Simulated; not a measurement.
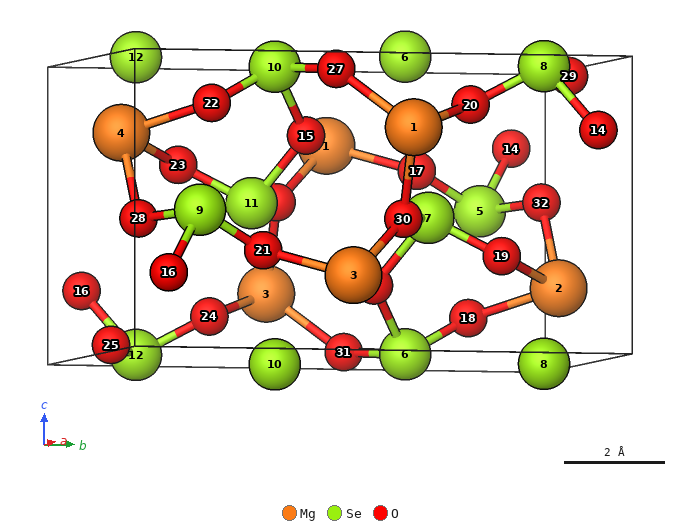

Figure 1. The starting structure (ball-and-stick view of the cell of the calculation, seen at an oblique angle; atoms are numbered from 1 in the order of the input).

## Geometry relaxation of MgSe₂O₅ (part 1 of 3)

System: MgSe₂O₅ (Pbcn, 32 atoms in the cell).
Method: DFT, PBE, plane-wave PAW, default files, scalar-relativistic, no spin polarisation.

The structure derives from a Materials Project entry. It belongs to a series of runs on one base structure; here: ions relaxed at fixed cell. Figures and captions count atoms from 1; the log counts them from 0 in places.

## Log
```
Warning: output.stress: scf.convergence.dr2_threshold = 1e-7 eV (the SCF's general default) is looser than the 3.2e-9 eV advised for a printed stress (1e-10 eV for each atom of the cell: 32). What an SCF threshold leaves in a stress goes as its square root, and in the free energy as the threshold itself, and one threshold admits the most on a small cell: of the crystals measured, under no hybrid functional and no lock of the moments, on runs that ended without the residual-converged pass, on stresses that held no estimate of that error, the worst erred by over 100 MPa in a component at 1e-7 eV an atom and by under 5 at 1e-10. Every solve of this run answers to scf.convergence.dr2_threshold, and the tensor of one is reported: a single SCF on the reported geometry and on this run's grids (its basis.xc_grid and basis.ecutrho_ratio typed), with scf.convergence.dr2_threshold at 3.2e-9 eV or tighter, prints it and tightens no other solve. Else set scf.convergence.dr2_threshold to 3.2e-9 eV or tighter. The threshold is an SCF's pass mark: one that does not reach it within its budget of iterations ends unconverged, or closes short of it on a stop that the run arms, and scf.convergence.dr2_threshold's page says what that costs each kind of run
Engine: dft, x86_64-unknown-linux-gnu
Pseudopotentials: kind: paw
Pseudopotential: Mg, paw, valence charge 10, recommended cutoff 420 eV (normal), Mg.paw
Pseudopotential: Se, paw, valence charge 16, recommended cutoff 420 eV (normal), Se.paw
Pseudopotential: O, paw, valence charge 6, recommended cutoff 420 eV (normal), O.paw
Functional definition: PBE
  parameter kappa = 0.804
  parameter beta = 0.06672455060314922
  exchange = pbe_x(kappa = kappa, mu = beta*pi^2/3)
  correlation = pbe_c(beta = beta)
Crystal: 32 atoms, lattice volume = 427.025 Å³
Basis set: ecut = 420 eV, 8337 PW (Γ), exchange–correlation on 96×144×90 points (8 copies of the dense FFT grid, shifted against one another)
Bands: 176, of which v1, the nominal top of the filled ones, is band 144 counted from 1 (143 counted from 0)
Symmetry: 8 space group operations
Space group: Pbcn (ITA 60), of the structure as read, at distance tolerance 7.5e-5 Å
k-points: 12 of 24
Non-local potential: Mg, projectors of the file, l = 0: 3, l = 1: 2, l = 2: 1
Non-local potential: Se, projectors of the file, l = 0: 2, l = 1: 2, l = 2: 3, l = 3: 1
Non-local potential: O, projectors of the file, l = 0: 2, l = 1: 2, l = 2: 1
PAW form: soft (Blöchl's): semilocal exchange-correlation on the pseudo side does not see the compensation charge
PAW one-centre angular grid: Mg, 110 points (default); XC on 64 Gauss nodes
PAW one-centre angular grid: Se, 590 points (default); XC on 64 Gauss nodes
PAW one-centre angular grid: O, 110 points (default); XC on 64 Gauss nodes
Initial density: superposition of atomic densities (neutral atoms: chi_scale 0, normalization atom), corrected by the library's trained network
Initial wavefunctions: pseudopotential atomic-orbital guess
Functional: x = pbe(κ = 0.804, μ = 0.2195149727645171), c = pbe(β = 0.06672455060314922)
SCF iter   1: F=—  HF=-62788.977587 eV  |F-HF|=—  |Δ(HF+E_count)|=         —  Δρ=3.14e-3  dr2=3.62e-2  ethr=1.77e-3  ⟨swp⟩=5.2  Hψ=7720  notcnv=0  defer=92
preconditioner: auto → Resta (q_TF=auto, 2.555 Å⁻¹)  ε∞=3.9  [insulator: Δε(μ)=3.177 eV  Ē_g=14.040 eV  σ=0.020 eV  W_gap=1.00  n_scr=116 (ndim 8)  ℏωp=23.8 eV  f_vac=0.106  D(μ)=0.00/eV (n_scr^D=0)  ε∞_Penn≈3.9]
SCF iter   2: F=—  HF=-62788.977299 eV  |F-HF|=—  |Δ(HF+E_count)|=   2.88e-4  Δρ=1.68e-3  dr2=6.01e-3  ethr=1.26e-5  ⟨swp⟩=2.0  Hψ=3562  notcnv=0  defer=313
SCF iter   3: F=—  HF=-62788.978579 eV  |F-HF|=—  |Δ(HF+E_count)|=   1.28e-3  Δρ=7.62e-4  dr2=2.02e-3  ethr=2.09e-6  ⟨swp⟩=2.0  Hψ=2840  notcnv=0  defer=313
SCF iter   4: F=—  HF=-62788.979500 eV  |F-HF|=—  |Δ(HF+E_count)|=   9.21e-4  Δρ=2.10e-4  dr2=1.63e-4  ethr=7.02e-7  ⟨swp⟩=2.0  Hψ=2686  notcnv=0  defer=313
SCF iter   5: F=—  HF=-62788.979516 eV  |F-HF|=—  |Δ(HF+E_count)|=   1.60e-5  Δρ=8.47e-5  dr2=2.93e-5  ethr=5.65e-8  ⟨swp⟩=2.0  Hψ=2775  notcnv=0  defer=313
SCF iter   6: F=-62788.979534 eV  HF=-62788.979534 eV  |F-HF|=1.60e-7  |Δ(HF+E_count)|=   1.74e-5  Δρ=2.87e-5  dr2=3.04e-6  ethr=3.47e-9  ⟨swp⟩=9.0  Hψ=17424  notcnv=0
SCF 1 converged in 6 iterations: F = -62788.979534 eV  dr2 = 3.04e-6
  greatest PAW one-centre occupation: 1.000 electrons in one spin orbital (limit 2), on the Mg atom at site 3 (counted from 0), in its partial waves of l = 0
relax step   1: F+E_penalty+E_count = -62788.97953399 eV  Δ(F+E_penalty+E_count) = +0.000e0 eV  max|allowed force component| = 4.415e-1 eV/Å  Δτ_max = 0.0000 Å  (6 SCF iters, dr2 threshold 1.00e-5 eV, accepted)
Initial density: handed on by an earlier stage of this run
Initial wavefunctions: those handed on with the density
iter 1 solved again at ethr=5.18e-6 eV; its pass at ethr=3.10e-3 eV (dr2=1.49e-2 eV) is discarded
SCF iter   1: F=—  HF=-62789.036330 eV  |F-HF|=—  |Δ(HF+E_count)|=         —  Δρ=2.98e-3  dr2=1.59e-2  ethr=5.18e-6  ⟨swp⟩=2.0  Hψ=5408  notcnv=0  defer=313
preconditioner: auto → Resta (q_TF=auto, 2.555 Å⁻¹)  ε∞=3.9  [insulator: Δε(μ)=3.129 eV  Ē_g=13.972 eV  σ=0.020 eV  W_gap=1.00  n_scr=116 (ndim 8)  ℏωp=23.8 eV  f_vac=0.105  D(μ)=0.00/eV (n_scr^D=0)  ε∞_Penn≈3.9]
SCF iter   2: F=—  HF=-62789.033546 eV  |F-HF|=—  |Δ(HF+E_count)|=   2.78e-3  Δρ=1.44e-3  dr2=3.52e-3  ethr=5.18e-6  ⟨swp⟩=2.0  Hψ=2870  notcnv=0  defer=313
SCF iter   3: F=—  HF=-62789.032948 eV  |F-HF|=—  |Δ(HF+E_count)|=   5.98e-4  Δρ=6.17e-4  dr2=9.83e-4  ethr=1.22e-6  ⟨swp⟩=2.0  Hψ=2554  notcnv=0  defer=313
SCF iter   4: F=—  HF=-62789.032863 eV  |F-HF|=—  |Δ(HF+E_count)|=   8.49e-5  Δρ=1.96e-4  dr2=1.27e-4  ethr=3.41e-7  ⟨swp⟩=2.0  Hψ=2734  notcnv=0  defer=313
SCF iter   5: F=—  HF=-62789.032852 eV  |F-HF|=—  |Δ(HF+E_count)|=   1.08e-5  Δρ=7.02e-5  dr2=1.91e-5  ethr=4.42e-8  ⟨swp⟩=2.0  Hψ=2854  notcnv=0  defer=313
SCF iter   6: F=-62789.032855 eV  HF=-62789.032856 eV  |F-HF|=9.94e-8  |Δ(HF+E_count)|=   3.39e-6  Δρ=2.76e-5  dr2=2.96e-6  ethr=4.23e-9  ⟨swp⟩=9.0  Hψ=17058  notcnv=0
SCF 2 converged in 6 iterations: F = -62789.032855 eV  dr2 = 2.96e-6
[... from here on the iterations of each SCF are left out, up to the last one ...]
relax step   2: F+E_penalty+E_count = -62789.03285540 eV  Δ(F+E_penalty+E_count) = -5.332e-2 eV  max|allowed force component| = 2.476e-1 eV/Å  Δτ_max = 0.0218 Å  (6 SCF iters, dr2 threshold 1.22e-5 eV, accepted)
preconditioner: auto → Resta (q_TF=auto, 2.555 Å⁻¹)  ε∞=3.9  [insulator: Δε(μ)=3.084 eV  Ē_g=13.896 eV  σ=0.020 eV  W_gap=1.00  n_scr=116 (ndim 8)  ℏωp=23.8 eV  f_vac=0.103  D(μ)=0.00/eV (n_scr^D=0)  ε∞_Penn≈3.9]
SCF 3 converged in 6 iterations: F = -62789.053095 eV  dr2 = 2.99e-6
relax step   3: F+E_penalty+E_count = -62789.05309478 eV  Δ(F+E_penalty+E_count) = -2.024e-2 eV  max|allowed force component| = 6.447e-2 eV/Å  Δτ_max = 0.0191 Å  (6 SCF iters, dr2 threshold 3.83e-6 eV, accepted)
preconditioner: auto → Resta (q_TF=auto, 2.555 Å⁻¹)  ε∞=3.9  [insulator: Δε(μ)=3.093 eV  Ē_g=13.898 eV  σ=0.020 eV  W_gap=1.00  n_scr=116 (ndim 8)  ℏωp=23.8 eV  f_vac=0.103  D(μ)=0.00/eV (n_scr^D=0)  ε∞_Penn≈3.9]
SCF 4 converged in 8 iterations: F = -62789.055200 eV  dr2 = 8.50e-9
relax step   4: F+E_penalty+E_count = -62789.05519973 eV  Δ(F+E_penalty+E_count) = -2.105e-3 eV  max|allowed force component| = 3.165e-2 eV/Å  Δτ_max = 0.0108 Å  (8 SCF iters, accepted)
SCF iter   1: F=—  HF=-62789.056123 eV  |F-HF|=—  |Δ(HF+E_count)|=         —  Δρ=6.70e-4  dr2=6.97e-4  ethr=2.78e-6  ⟨swp⟩=2.2  Hψ=3665  notcnv=0  defer=311
preconditioner: auto → Resta (q_TF=auto, 2.555 Å⁻¹)  ε∞=3.9  [insulator: Δε(μ)=3.095 eV  Ē_g=13.902 eV  σ=0.020 eV  W_gap=1.00  n_scr=116 (ndim 8)  ℏωp=23.8 eV  f_vac=0.103  D(μ)=0.00/eV (n_scr^D=0)  ε∞_Penn≈3.9]
SCF iter   2: F=—  HF=-62789.056039 eV  |F-HF|=—  |Δ(HF+E_count)|=   8.39e-5  Δρ=3.63e-4  dr2=2.08e-4  ethr=2.42e-7  ⟨swp⟩=2.0  Hψ=2677  notcnv=0  defer=311
SCF iter   3: F=—  HF=-62789.056028 eV  |F-HF|=—  |Δ(HF+E_count)|=   1.12e-5  Δρ=1.57e-4  dr2=6.47e-5  ethr=7.21e-8  ⟨swp⟩=2.0  Hψ=2539  notcnv=0  defer=311
SCF iter   4: F=—  HF=-62789.055844 eV  |F-HF|=—  |Δ(HF+E_count)|=   1.85e-4  Δρ=2.20e-5  dr2=1.81e-6  ethr=2.25e-8  ⟨swp⟩=2.0  Hψ=2732  notcnv=0  defer=311
SCF iter   5: F=—  HF=-62789.055844 eV  |F-HF|=—  |Δ(HF+E_count)|=   7.39e-7  Δρ=8.23e-6  dr2=2.32e-7  ethr=6.29e-10  ⟨swp⟩=2.0  Hψ=2857  notcnv=0  defer=311
SCF iter   6: F=-62789.055844 eV  HF=-62789.055844 eV  |F-HF|=8.05e-9  |Δ(HF+E_count)|=   4.73e-8  Δρ=4.04e-6  dr2=5.68e-8  ethr=3.47e-11  ⟨swp⟩=8.0  Hψ=11953  notcnv=0
SCF 5 converged in 6 iterations: F = -62789.055844 eV  dr2 = 5.68e-8
relax step   5: F+E_penalty+E_count = -62789.05584434 eV  Δ(F+E_penalty+E_count) = -6.446e-4 eV  max|allowed force component| = 1.650e-2 eV/Å  Δτ_max = 0.0040 Å  (6 SCF iters, accepted)
```

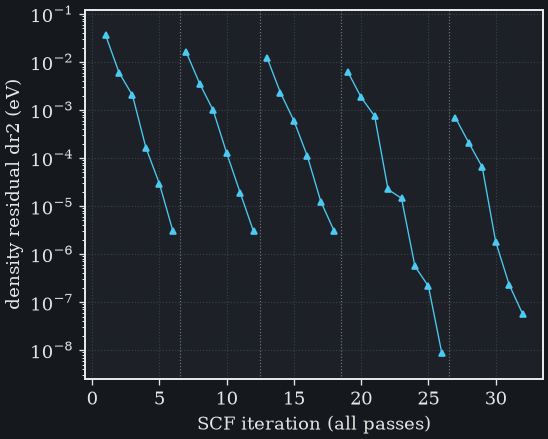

Figure 2. Convergence of the self-consistent field: density residual dr2 against the SCF iteration. The dotted lines part the SCF passes of the relaxation: geometry steps, rejected trials and re-solves on a re-selected basis. The 5 passes take 6 to 8 iterations each, 32 in all.

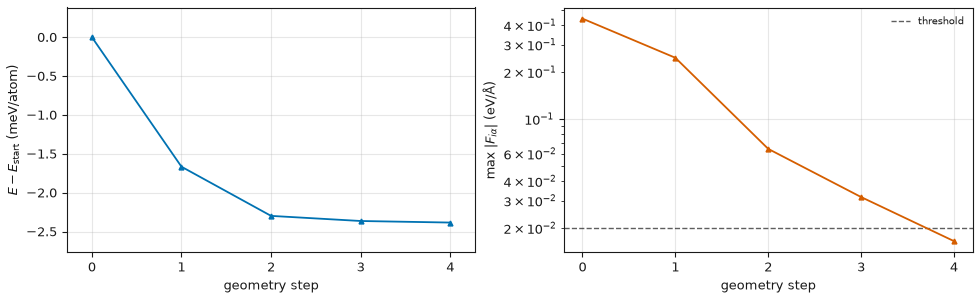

Figure 3. Progress of the relaxation, step by step (the first geometry is step 0 here and step 1 in the log).

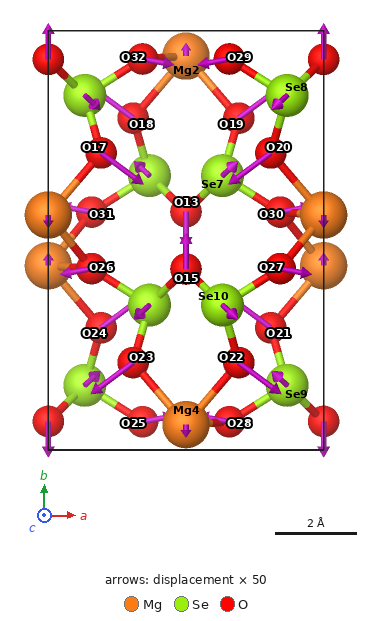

Figure 4. The starting structure with the displacements as pink arrows, magnified 50 times (ball-and-stick view of the cell of the calculation, along the c axis). Over 4 geometry steps the energy falls by 2.4 meV per atom. Largest force component: 0.44 eV/Å at the start, 0.017 eV/Å at the end. The largest moves, 0.026 Å, are those of 8 atoms (O17, O18, O19, O20 and others). By element the largest moves are O 0.026 Å, Se 0.013 Å, Mg 0.007 Å. The cell doesn't change. Among the contacts that change: Se10–O15 1.840 → 1.862 Å, Se10–O22 1.673 → 1.686 Å, Mg1–O26 2.101 → 2.091 Å, Se10–O27 1.696 → 1.706 Å. The space group stays Pbcn (No. 60). (Atoms are counted from 1 in the order of the input.)

```
NSCF: frozen V_eff on 12 k-points
the band table was solved once a step of the walk had ended and its energy, with any forces and stress, was formed, with the checks that follow a solve (8975 applications of the Hamiltonian). They found nothing against the state; the energy, forces and stress were not computed again (output.eigenvalues in the input reference)
SCF converged after 6 iterations
Free energy (F): -62789.055844 eV
Harris-Foulkes:  -62789.055844 eV  (|F-HF|=8.05e-9)
Internal energy: -62789.055844 eV  (E = F + TS)
E sigma→0 (E₀):  -62789.055844 eV
Fermi energy:    7.487797 eV
--- Per-component energies (eV) ---
  E_band       = -5068.268146
  E_kinetic    = 4744.887097
  E_local      = -34834.356077  (includes V_loc(G=0)·N_el)
  E_nonlocal   = -3361.745313
  E_hartree    = 15168.029382
  E_xc         = -2416.996939
  E_vxc        = -2807.658099  (∫ρ·V_xc dr)
  E_paw        = -19660.885033  (= ΣΔE_a)
  E_vpaw       = 854.510855  (= ΣTr[D̂ρ^β])
  E_aug_tail   = 0.044741  (compensation charges beyond the density's cutoff)
  E_ewald      = -22428.033702
  E_smearing   = -0.000000  (= −TS)
  E_closure    = -0.000000  (closes the sum)
  Σ components = -62789.055844   (vs F -62789.055844, Δ=0.00e0)
--- Forces (eV/Å), atoms counted from 1 ---
  atom   1  Mg    -0.00000000    -0.01650300    -0.00000000
  atom   2  Mg    -0.00000000     0.01650300     0.00000000
  atom   3  Mg    -0.00000000     0.01650300    -0.00000000
  atom   4  Mg    -0.00000000    -0.01650300    -0.00000000
  atom   5  Se    -0.00566105    -0.00189239     0.00233617
  atom   6  Se     0.00566105     0.00189239     0.00233617
  atom   7  Se    -0.00566105     0.00189239    -0.00233617
  atom   8  Se     0.00566105    -0.00189239    -0.00233617
  atom   9  Se     0.00566105     0.00189239    -0.00233617
  atom  10  Se    -0.00566105    -0.00189239    -0.00233617
  atom  11  Se     0.00566105    -0.00189239     0.00233617
  atom  12  Se    -0.00566105     0.00189239     0.00233617
  atom  13  O      0.00000000    -0.00172877     0.00000000
  atom  14  O     -0.00000000     0.00172877     0.00000000
  atom  15  O     -0.00000000     0.00172877     0.00000000
  atom  16  O      0.00000000    -0.00172877    -0.00000000
  atom  17  O      0.00202825     0.00947182     0.00063543
  atom  18  O     -0.00202825    -0.00947182     0.00063543
  atom  19  O      0.00202825    -0.00947182    -0.00063543
  atom  20  O     -0.00202825     0.00947182    -0.00063543
  atom  21  O     -0.00202825    -0.00947182    -0.00063543
  atom  22  O      0.00202825     0.00947182    -0.00063543
  atom  23  O     -0.00202825     0.00947182     0.00063543
  atom  24  O      0.00202825    -0.00947182     0.00063543
  atom  25  O      0.00299674    -0.00134603     0.00086182
  atom  26  O     -0.00299674     0.00134603     0.00086182
  atom  27  O      0.00299674     0.00134603    -0.00086182
  atom  28  O     -0.00299674    -0.00134603    -0.00086182
  atom  29  O     -0.00299674     0.00134603    -0.00086182
  atom  30  O      0.00299674    -0.00134603    -0.00086182
  atom  31  O     -0.00299674    -0.00134603     0.00086182
  atom  32  O      0.00299674     0.00134603     0.00086182
  max |Σ_I F_I| component: 3.69e-18 eV/Å
--- Stress (GPa, compression-positive) ---
        3.249428      -0.000000      -0.000000
       -0.000000       3.129003       0.000000
       -0.000000       0.000000       3.076186
  P = ⅓ Tr σ = 3.1515 GPa (31.515 kbar)
--- PAW observables at the nuclei: V_zz in 10²¹ V/m², potentials from the cell's mean, atoms counted from 1 ---
  atom   1  Mg V_zz =    -0.608309   η = 0.0861   by run symmetry: allowed   C_q = -2.9329 MHz
            electrostatic potential = -1102.199963 V   contact ρ = 7795.697291 e/Å³
  atom   2  Mg V_zz =    -0.608309   η = 0.0861   by run symmetry: allowed   C_q = -2.9329 MHz
            electrostatic potential = -1102.199963 V   contact ρ = 7795.697291 e/Å³
  atom   3  Mg V_zz =    -0.608309   η = 0.0861   by run symmetry: allowed   C_q = -2.9329 MHz
            electrostatic potential = -1102.199963 V   contact ρ = 7795.697291 e/Å³
  atom   4  Mg V_zz =    -0.608309   η = 0.0861   by run symmetry: allowed   C_q = -2.9329 MHz
            electrostatic potential = -1102.199963 V   contact ρ = 7795.697291 e/Å³
  atom   5  Se V_zz =   -33.738483   η = 0.4623   by run symmetry: allowed
            electrostatic potential = -4705.220286 V   contact ρ = 262914.386023 e/Å³
  atom   6  Se V_zz =   -33.738483   η = 0.4623   by run symmetry: allowed
            electrostatic potential = -4705.220286 V   contact ρ = 262914.386023 e/Å³
  atom   7  Se V_zz =   -33.738483   η = 0.4623   by run symmetry: allowed
            electrostatic potential = -4705.220286 V   contact ρ = 262914.386023 e/Å³
  atom   8  Se V_zz =   -33.738483   η = 0.4623   by run symmetry: allowed
            electrostatic potential = -4705.220286 V   contact ρ = 262914.386023 e/Å³
  atom   9  Se V_zz =   -33.738483   η = 0.4623   by run symmetry: allowed
            electrostatic potential = -4705.220286 V   contact ρ = 262914.386023 e/Å³
  atom  10  Se V_zz =   -33.738483   η = 0.4623   by run symmetry: allowed
            electrostatic potential = -4705.220286 V   contact ρ = 262914.386023 e/Å³
  atom  11  Se V_zz =   -33.738483   η = 0.4623   by run symmetry: allowed
            electrostatic potential = -4705.220286 V   contact ρ = 262914.386023 e/Å³
  atom  12  Se V_zz =   -33.738483   η = 0.4623   by run symmetry: allowed
            electrostatic potential = -4705.220286 V   contact ρ = 262914.386023 e/Å³
  atom  13  O  V_zz =   +13.595888   η = 0.9073   by run symmetry: allowed   C_q = -8.4094 MHz
            electrostatic potential = -620.741315 V   contact ρ = 2160.712582 e/Å³
  atom  14  O  V_zz =   +13.595888   η = 0.9073   by run symmetry: allowed   C_q = -8.4094 MHz
            electrostatic potential = -620.741315 V   contact ρ = 2160.712582 e/Å³
  atom  15  O  V_zz =   +13.595888   η = 0.9073   by run symmetry: allowed   C_q = -8.4094 MHz
            electrostatic potential = -620.741315 V   contact ρ = 2160.712582 e/Å³
  atom  16  O  V_zz =   +13.595888   η = 0.9073   by run symmetry: allowed   C_q = -8.4094 MHz
            electrostatic potential = -620.741315 V   contact ρ = 2160.712582 e/Å³
  atom  17  O  V_zz =   +13.432164   η = 0.0422   by run symmetry: allowed   C_q = -8.3081 MHz
            electrostatic potential = -621.371085 V   contact ρ = 2159.307319 e/Å³
  atom  18  O  V_zz =   +13.432164   η = 0.0422   by run symmetry: allowed   C_q = -8.3081 MHz
            electrostatic potential = -621.371085 V   contact ρ = 2159.307319 e/Å³
  atom  19  O  V_zz =   +13.432164   η = 0.0422   by run symmetry: allowed   C_q = -8.3081 MHz
            electrostatic potential = -621.371085 V   contact ρ = 2159.307319 e/Å³
  atom  20  O  V_zz =   +13.432164   η = 0.0422   by run symmetry: allowed   C_q = -8.3081 MHz
            electrostatic potential = -621.371085 V   contact ρ = 2159.307319 e/Å³
  atom  21  O  V_zz =   +13.432164   η = 0.0422   by run symmetry: allowed   C_q = -8.3081 MHz
            electrostatic potential = -621.371085 V   contact ρ = 2159.307319 e/Å³
  atom  22  O  V_zz =   +13.432164   η = 0.0422   by run symmetry: allowed   C_q = -8.3081 MHz
            electrostatic potential = -621.371085 V   contact ρ = 2159.307319 e/Å³
  atom  23  O  V_zz =   +13.432164   η = 0.0422   by run symmetry: allowed   C_q = -8.3081 MHz
            electrostatic potential = -621.371085 V   contact ρ = 2159.307319 e/Å³
  atom  24  O  V_zz =   +13.432164   η = 0.0422   by run symmetry: allowed   C_q = -8.3081 MHz
            electrostatic potential = -621.371085 V   contact ρ = 2159.307319 e/Å³
  atom  25  O  V_zz =   +13.950319   η = 0.2371   by run symmetry: allowed   C_q = -8.6286 MHz
            electrostatic potential = -621.262380 V   contact ρ = 2157.769931 e/Å³
  atom  26  O  V_zz =   +13.950319   η = 0.2371   by run symmetry: allowed   C_q = -8.6286 MHz
            electrostatic potential = -621.262380 V   contact ρ = 2157.769931 e/Å³
  atom  27  O  V_zz =   +13.950319   η = 0.2371   by run symmetry: allowed   C_q = -8.6286 MHz
            electrostatic potential = -621.262380 V   contact ρ = 2157.769931 e/Å³
  atom  28  O  V_zz =   +13.950319   η = 0.2371   by run symmetry: allowed   C_q = -8.6286 MHz
            electrostatic potential = -621.262380 V   contact ρ = 2157.769931 e/Å³
```

Timing: the run behind this (32 atoms in its input) took 3.7 min (wall time) on one thread of Intel Xeon Platinum 8488C (Sapphire Rapids), with a peak memory of 1.3 GiB. Command: `dft run input.yaml --threads 1 --pin off --max-ram 3072MiB --backend cpu --events-out ev --progress --plain --runs-dir out`. The host was shared, so the time is rough. The program was a development build.
